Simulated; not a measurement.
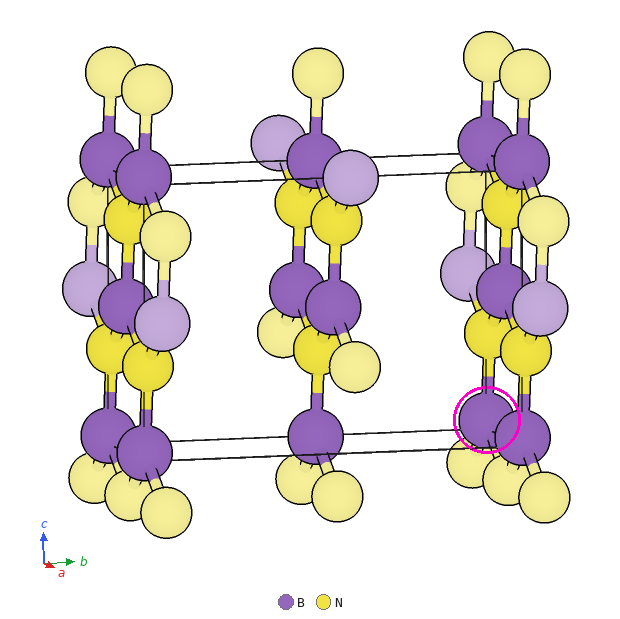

Shown here is a ball-and-stick view of the crystal, taken slightly off an axis. One drawn cell (a repeat of the simulation cell) is framed, with atoms on its boundary repeated. The bonded neighbours beyond the faces are included, in fainter colours.

Cell dimensions are a = 2.52 Å, b = 5.95 Å, c = 4.29 Å, α = 88.92°, β = 90.84°, γ = 87.96°.

**Formula?**

BN. The cell holds 4 B, 4 N, counting shared atoms by their share.

**One atom is circled. What is it, and what surrounds it?**

It is a boron atom, bonded to three N in a distorted trigonal planar arrangement at about 1.4 to 1.6 Å.

**How is N coordinated?**

Each N has three B in a distorted trigonal planar arrangement at about 1.4 to 1.6 Å.

**How do the bonded atoms link up through the crystal?**

The contacts within bonding distance build BN layers parallel to (010).

Origin of the cell: a structure listed in the Materials Project. The cell was then strained or its atoms displaced on purpose. The program was used for an electronic-structure calculation on it.

At this level of theory the cell isn't at rest (compressed, at 11 GPa and force components up to 4.2 eV/Å), so its distances can differ from those at equilibrium, the more so the softer the solid.

Timing: the PBEsol single point behind this (2 atoms in its input) took 21 s on one thread (processor not recorded). The program was a development build.
